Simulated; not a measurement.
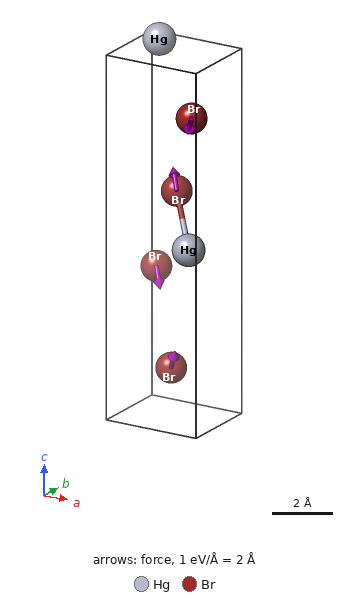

Starting geometry of a crystal of HgBr$_{2}$ (built on the measured structure type) with the computed forces as purple arrows. Style: ball-and-stick. Shown: the cell of the calculation, slightly off an axis.

The calculation used DFT, PBE-D3(BJ), plane waves, PAW.

The input:
```yaml
crystal:
  lattice:
    - [2.314, -3.401, 0.0]
    - [2.314, 3.401, 0.0]
    - [0.0, 0.0, 12.476]
  atoms:
    - { symbol: Hg, position: [0.8313, 0.1687, 0.4959] }
    - { symbol: Hg, position: [0.1687, 0.8313, 0.9959] }
    - { symbol: Br, position: [0.0994, 0.9006, 0.3654] }
    - { symbol: Br, position: [0.9006, 0.0994, 0.8654] }
    - { symbol: Br, position: [0.4363, 0.5637, 0.1267] }
    - { symbol: Br, position: [0.5637, 0.4363, 0.6267] }
kpoints:
  mp_grid: { grid: [6, 6, 2] }
hamiltonian:
  xc: pbe
  dispersion: d3bj
scf:
  occupations: { method: fermi_dirac, width: 0.02 }
relax:
  f_tol: 0.005
  cell: {}
```

Launched with:
```bash
dft run input.yaml --threads 2 --pin off --max-ram 18432MiB --backend cpu --events-out ev --progress --plain --runs-dir out
```

Question: Is this structure relaxed? If not, where do the atoms go?

Answer: It isn't relaxed: the largest force vector, on Br atoms, is 0.46 eV/Å. The final displacements follow the starting forces only in part (cosine between the two patterns 0.56). Over 7 accepted moves (8 points after the start) the energy falls by 8.2 meV per atom. The largest force component goes from 0.35 to 0.0039 eV/Å. The pressure goes from 1.39 to −0.01 GPa. At 1 point the geometry stayed and the basis and grid were re-selected for the new cell (energy shift of less than 0.05 meV per atom at most each time). The largest moves relative to the cell, 0.075 Å, are those of Br3 and Br4. Br4 goes roughly along [−3 3 −1]. By element the largest moves are Br 0.075 Å, Hg 0.045 Å. Cell: a = b 4.114 → 4.128 Å (+0.4 %), c 12.476 → 12.472 Å (0.0 %), γ 111.5° → 114.1°. Volume −1.2 %. Some distances before and after: Hg1–Br3 2.445 → 2.505 Å. The space group stays Cmc2_1 (No. 36). The run took 69 s on 2 threads of AMD EPYC 7R13 Processor (Zen 3), on a shared host, peak memory 0.64 GiB.
